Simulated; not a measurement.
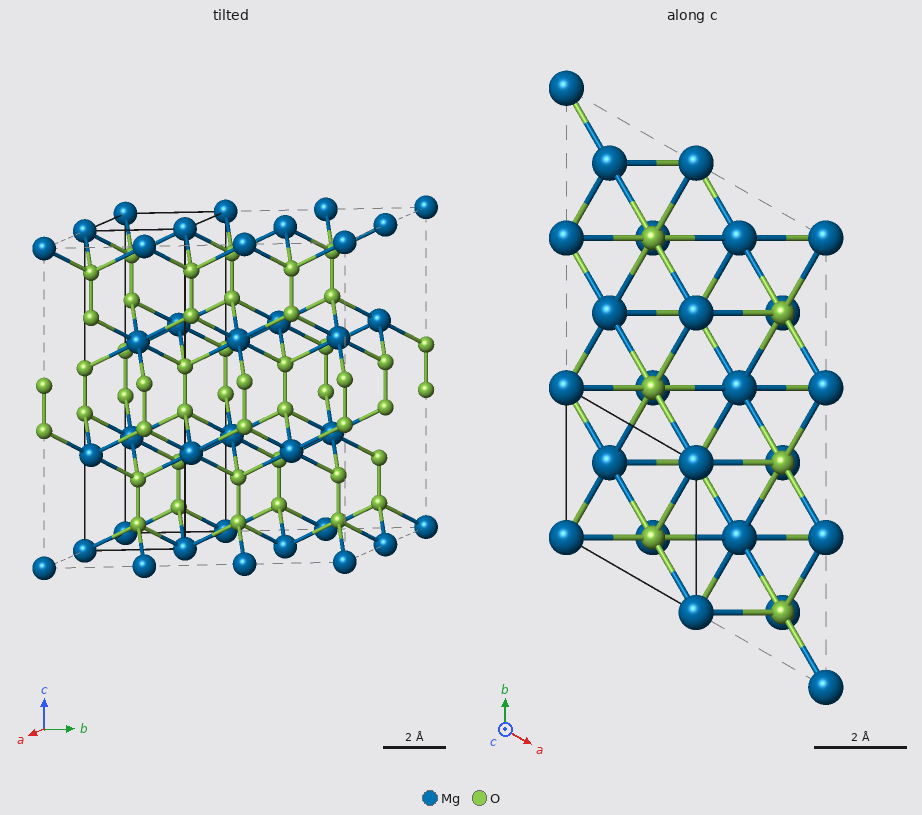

View slightly off an axis and along the c axis, drawn as a ball-and-stick model. A block of 2×3×1 cells is shown, with one conventional unit cell in solid outline.

Its composition is MgO2. Space group R-3m (No. 166), lattice rhombohedral (trigonal R). One cell contains 3 Mg, 6 O, 9 atoms in all. Counting contacts within bonding distance, the coordination numbers are Mg 6 and O 4.

It derives from a structure listed in the Materials Project. It was relaxed at fixed volume with DFT r2SCAN, scalar-relativistic, plane waves, PAW.

At this level of theory the cell isn't at rest (stretched, at -10 GPa), so its distances can differ from those at equilibrium, the more so the softer the solid.

Timing: the r2SCAN fixed-volume relaxation behind this (3 atoms in its input) needed 24 s of wall time on one thread of Intel Xeon 6975P-C (Granite Rapids), with a peak memory of 0.57 GiB. The host was shared, and the program was a development build.
